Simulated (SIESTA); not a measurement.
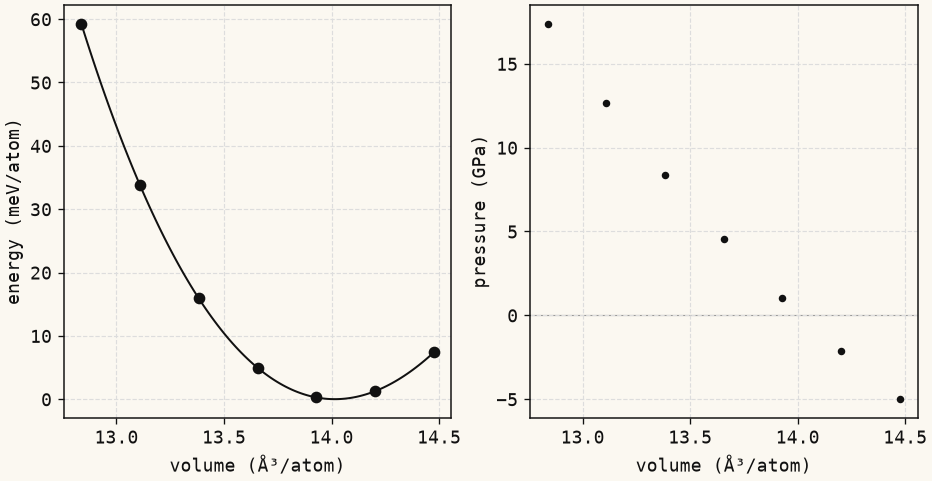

How it was computed, with SIESTA 5.4.2: DFT in numerical atomic orbitals with pseudopotentials, no spin polarisation; energies at scaled volumes of the given cell, shape and fractions fixed, counted from the fit's minimum, third-order Birch-Murnaghan fit. Level: PBEsol.

- k mesh: 5×5×5
- occupations: Fermi–Dirac
- smearing width: 0.05 eV
- potentials: PseudoDojo 0.4 standard, converted to PSML, two zetas on semicore shells
- program settings: basis DZP, mesh cutoff 800 Ry

Cell as given: a = 8.744 Å, b = 7.732 Å, c = 5.274 Å, α = 82.15°, β = 61.16°, γ = 36.69°; 12 atoms.

Figure. Energy and pressure against volume for SiO₂, space group Fddd (No. 70).

A third-order Birch–Murnaghan fit gives V0 = 14.02 Å³/atom, B0 = 165 GPa and B′ = 4.1. The energy is 59.28 meV/atom at volume 12.84 Å³/atom and 7.38 meV/atom at 14.48 Å³/atom; the lowest computed point is at volume 13.93 Å³/atom (0.28 meV/atom). The pressure falls from 17.39 GPa at volume 12.84 Å³/atom to −5.00 GPa at 14.48 Å³/atom, and changes sign near 14.02 Å³/atom.

Keep in mind: mulliken charges mean little with such far-reaching orbitals; the atomic fractions, and in a volume scan the shape, are frozen while scaling, which makes layered, chain and framework solids too stiff.

Wall-clock times with 12 atoms in the input, where recorded: PBEsol single point (6 runs), 4.1 to 4.6 min each; PBEsol equation of state, 31 min. They ran on one thread of Intel Xeon 6975P-C (Granite Rapids). The times give a sense of scale, and aren't a controlled comparison. The hosts were shared with other jobs.
